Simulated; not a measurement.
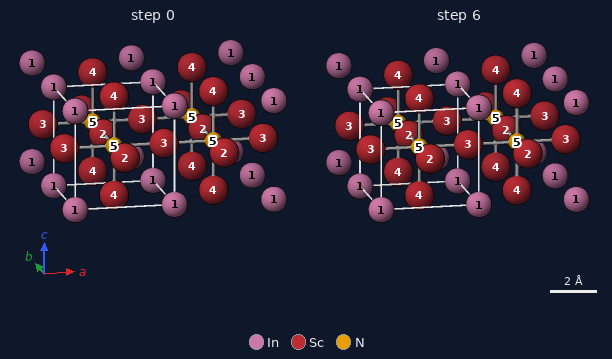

The structure of crystalline Sc3InN (set up in Pm-3m) before (left) and after (right) a relaxation, at one scale.

Style: ball-and-stick. Shown: the cell of the calculation, repeated 2 × 2 × 1 with one cell outlined, slightly off an axis.

The run lets cell and atoms move.

All numbers below come from an electronic-structure code, Kohn-Sham DFT of a periodic cell, LDA, built-in PAW.

Input
```yaml
crystal:
  lattice:
    - [4.4482, 0.0, 0.0]
    - [0.0, 4.4482, 0.0]
    - [0.0, 0.0, 4.4482]
  atoms:
    - { symbol: In, position: [0.0, 0.0, 0.0] }
    - { symbol: Sc, position: [0.5, 0.0, 0.5] }
    - { symbol: Sc, position: [0.0, 0.5, 0.5] }
    - { symbol: Sc, position: [0.5, 0.5, 0.0] }
    - { symbol: "N", position: [0.5, 0.5, 0.5] }
hamiltonian:
  xc: lda
  pseudopotentials: { kind: paw }
kpoints:
  mp_grid: { grid: [5, 5, 5] }
scf:
  occupations: { method: fermi_dirac, width: 0.05 }
output:
  forces: true
  stress: true
  eigenvalues: true
relax:
  f_tol: 0.01
  max_steps: 40
  cell: { stress_tol: 0.05 }
```

Run as
```bash
dft run input.yaml --threads 2 --pin off --max-ram 5632MiB --backend cpu --events-out ev --progress --plain --runs-dir out
```

What changed between the two?

Answer. No atom moves by more than 0.005 Å relative to the cell. Cell: a = b = c 4.448 → 4.369 Å (−1.8 %). Volume −5.2 %. Near-neighbour distances that change, for instance: Sc2–Sc3 3.145 → 3.089 Å, In1–Sc2 3.145 → 3.089 Å, Sc2–N5 2.224 → 2.184 Å. The space group stays Pm-3m (No. 221). Over 4 accepted moves (6 points after the start) the energy falls by 18.1 meV per atom. All forces vanish by symmetry, so only the cell relaxes. Pressure: −5.98 GPa at the start and 0.00 GPa at the end. At 2 points the geometry stayed and the basis and grid were re-selected for the new cell (energy shift of 0.6 meV per atom at most each time). The run took 7.6 s on 2 threads of Arm Neoverse V1, on a shared host, peak memory 0.37 GiB.
